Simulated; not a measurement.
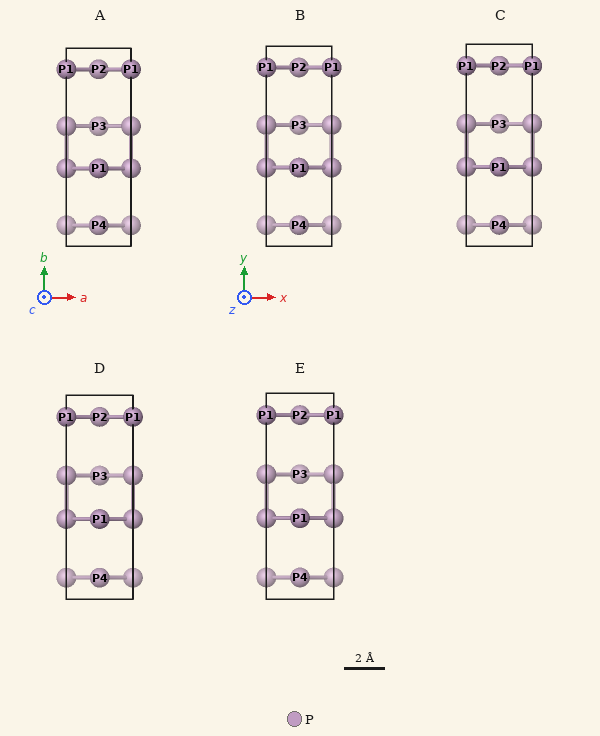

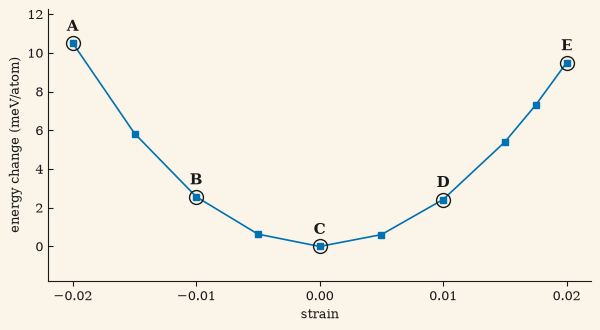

Solid P (Cmce): the cell is strained equally along x and y, with the atoms kept at their fractional coordinates. x, y and z are the Cartesian axes of the input. The lettered frames are marked on the plot. The picture is a ball-and-stick view of the conventional cell (2 times the calculation's cell), repeated 1 × 1 × 1 with one cell outlined, seen along the c axis. Lengths and directions refer to the drawn axes.

These are results of an electronic-structure code, DFT PBE+D3(BJ), scalar-relativistic, plane waves, PAW, not measurements. Set-up: plane-wave cutoff 420 eV; k-point mesh 16 × 16 × 12; occupations gaussian; smearing width 0.15 eV; no spin polarisation. Energies (free energies at the smearing named) are counted from the relaxed crystal.

Describe the profile.

Of the computed points the lowest is at the strain 0.00, 0.0 meV/atom. The end points stand at 10.5 meV/atom (−0.02) and 9.5 meV/atom (0.02). The curvature at zero strain, (1/V) d²E/dε², is about 450 GPa; it is C₁₁ + C₂₂ + 2C₁₂ with clamped ions. The distortion keeps the space group Cmce. At the strain −0.02 the cell of the drawing goes a 3.323 → 3.256 Å, b 10.192 → 9.988 Å.

Cost: 10 of the runs behind this (PBE+D3(BJ) single point; inputs of 4 atoms) needed 12 to 18 s of wall time each (median 13 s), on one thread of Intel Xeon 6975P-C (Granite Rapids). Launch command: `dft run input.yaml --threads 1 --pin off --max-ram 2560MiB --backend cpu --events-out ev --progress --plain --runs-dir out`. The hosts were shared with other jobs. The program was a development build.
